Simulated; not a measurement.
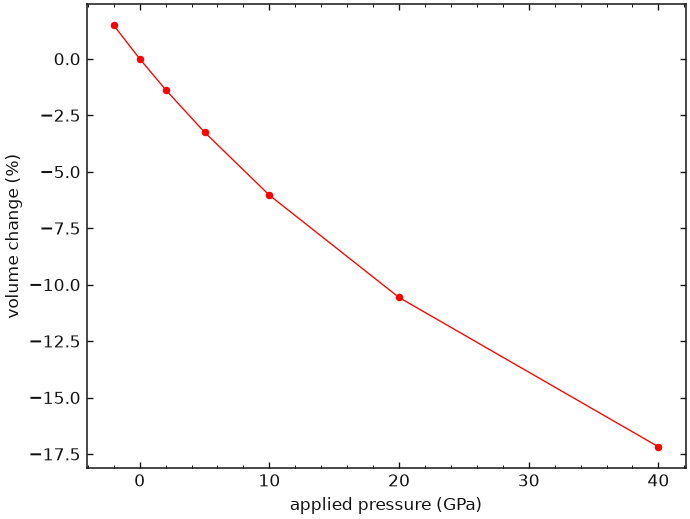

The figure shows the volume change against applied pressure.

Calculation: volume, enthalpy and cell of a crystal along a series of hydrostatic pressures at zero temperature, keeping its symmetry; changes are against the given cell; the k mesh follows the cell and the gap; plane waves with PAW datasets, Γ-centred k mesh; energies extrapolated to zero smearing. Level: r2SCAN, no spin polarisation.

Q: For which of these solids was it computed?
A. CaCu₂Si₂, I4/mmm (No. 139), 16.0 Å³/atom
B. CsAu, Pm-3m (No. 221), 39.1 Å³/atom
C. YSi₂Pd₂, I4/mmm (No. 139), 17.0 Å³/atom

A: C, YSi₂Pd₂: volume change from −17.18 % to 1.48 %. The others give: CsAu, volume change from −50.54 % to 0.00 %; CaCu₂Si₂, volume change from −24.03 % to 1.06 %.

For CsAu, limits of the calculation: a crossing between the sampled k points may be missed; narrow smearing for a metal.

Time and hardware: 20 timed runs behind this (inputs of 2 to 5 atoms) needed 19 s to 8.7 min of wall time each (median 4.2 min), on one thread of various Arm Neoverse and Intel Xeon processors. The hosts were shared with other jobs. The program was a development build.
